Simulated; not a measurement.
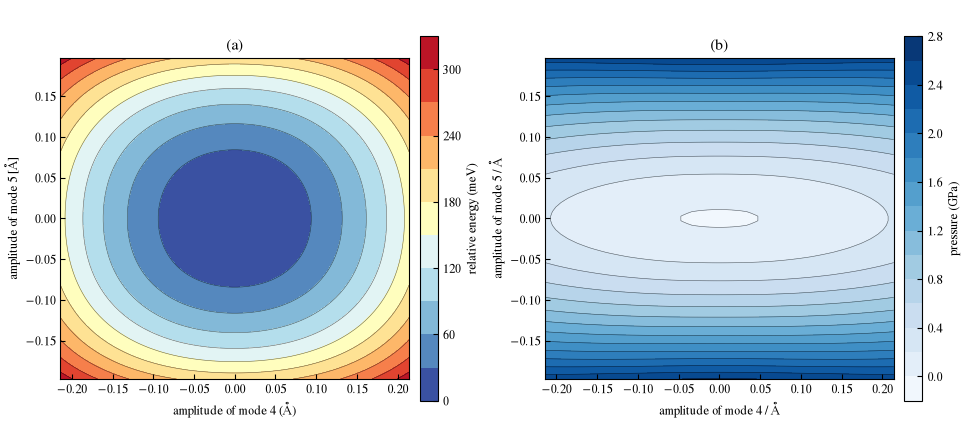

Ti (P6/mmm, No. 191; 3 atoms in the cell). The energy is mapped over two normal modes frozen in (zone-centre modes of the 3-atom cell of this scan). The first coordinate is: amplitude of mode 4 (136 cm⁻¹), largest displacement; the second: amplitude of mode 5 (171 cm⁻¹), largest displacement. Nothing is relaxed (the cell and all other modes fixed). The scan uses a 7 × 7 grid; 16 points were computed and 33 follow by symmetry. Points are written as (first, second). Energies: meV per cell, counted from the lowest grid point. These are results of DFT LDA, scalar-relativistic, plane waves, PAW, not measurements. Settings: cutoff 520 eV, k-mesh 12×12×14 in the order of the run's cell vectors, gaussian smearing 0.15 eV, no spin polarisation.

Panel (a) is the energy; panel (b) is the computed pressure, in GPa.

Drawn: filled contours. Between grid points the surface is interpolated.

**How does the pressure vary over the map, and what is it at the lowest grid point?**

It runs from −0.01 GPa at (0.000 Å, 0.000 Å) to 2.61 GPa at (0.000 Å, −0.197 Å). At the lowest grid point, (0.000 Å, 0.000 Å), it is −0.01 GPa.

```
second ↓, first →  −0.214  −0.143  −0.071  0.000  0.071  0.143  0.214
            0.197    2.52    2.55    2.59   2.61   2.59   2.55   2.52
            0.131    1.27    1.21    1.18   1.17   1.18   1.21   1.27
            0.066    0.49    0.38    0.31   0.29   0.31   0.38   0.49
            0.000    0.21    0.09    0.01  −0.01   0.01   0.09   0.21
           −0.066    0.49    0.38    0.31   0.29   0.31   0.38   0.49
           −0.131    1.27    1.21    1.18   1.17   1.18   1.21   1.27
           −0.197    2.52    2.55    2.59   2.61   2.59   2.55   2.52
```

PAW datasets: the set soft_1.

Cost: the run behind this (3 atoms in its input) needed 15 min of wall time on 2 threads of Arm Neoverse N1. The command was `dft run input.yaml --threads 2 --pin off --max-ram 4096MiB --backend cpu --events-out ev --progress --plain --runs-dir out`. The host was shared with other jobs. The program was a development build.
